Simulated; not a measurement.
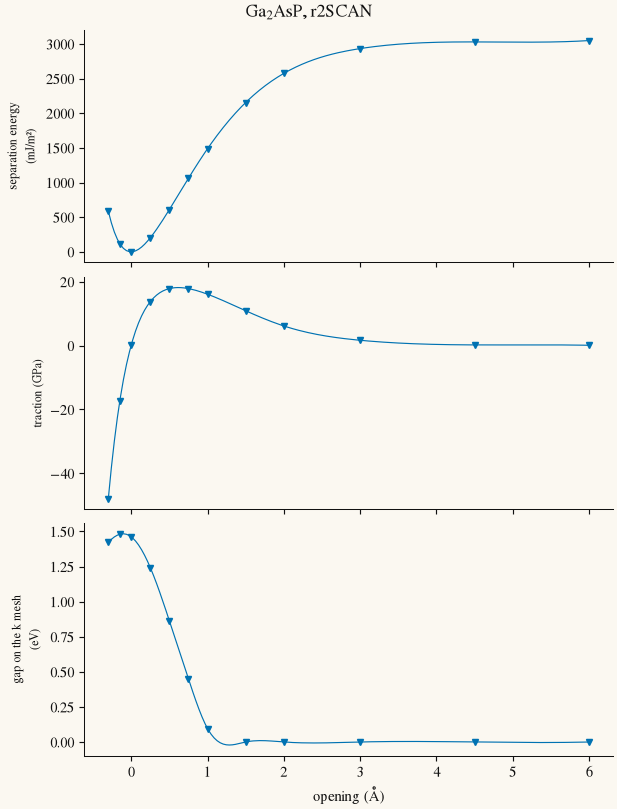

Separation energy, traction and gap on the k mesh against opening for Ga₂AsP, space group R3m (No. 160).

The energy levels off at about 3050 mJ/m², the work of separating the two rigid halves, or 1520 mJ/m² for each new face on average. The energy rises on both sides of the starting structure, which is therefore the lowest of these points. The separation energy is 587.7 mJ/m² at opening −0.30 Å and 3048.8 mJ/m² at 6.00 Å; the lowest computed point is at opening 0.00 Å (0.0 mJ/m²), and no other minimum shows. The traction goes from −47.97 GPa at opening −0.30 Å to 0.09 GPa at 6.00 Å, not monotonically, with a high of 17.84 GPa at 0.50 Å. The gap on the k mesh is closed at 5 of the 12 points and is largest, 1.480 eV, at −0.15 Å.

Computed with an electronic-structure code: rigid opening of a crystal across a plane by lengthening cell vector c along the normal, one cut a cell, unrelaxed, by plane-wave density functional theory with PAW datasets, free energies less that of the undisturbed cell; scalar-relativistic. Level: r2SCAN, no spin polarisation.

wave cutoff 500 eV; k mesh 8×8×2; occupations Gaussian; smearing width 0.05 eV; k shift (0, 0, 0) (mesh steps); start as given; height of the cut 0 (fraction of cell vector c).

The given structure:
```xyz
12
Lattice="-1.9651 -3.4037 0.0000 1.9651 -3.4037 0.0000 0.0000 0.0000 19.2518" Properties=species:S:1:pos:R:3 pbc="T T T"
Ga    0.0000   -6.8073   11.6080
Ga    0.0000   -2.2691   18.0252
Ga    0.0000   -4.5382    5.1907
Ga    0.0000   -6.8073    2.0771
Ga    0.0000   -2.2691    8.4944
Ga    0.0000   -4.5382   14.9116
P     0.0000   -6.8073    4.4360
P     0.0000   -2.2691   10.8533
P     0.0000   -4.5382   17.2705
As    0.0000   -6.8073   14.0602
As    0.0000   -2.2691    1.2257
As    0.0000   -4.5382    7.6430
```

Note: gap closes along the scan on a mesh chosen for the insulator; reference crystal is not relaxed.

Run times: 12 of the runs behind this (r2SCAN single point; inputs of 12 atoms) took 10 to 29 s of wall time each (median 15 s), on 2 threads of AMD EPYC 9R45 (Zen 5). Launch command: `dft run input.yaml --threads 2 --pin off --max-ram 5120MiB --backend cpu --events-out ev --progress --plain --runs-dir out`. The hosts were shared, so the times are rough. The program was a development build.
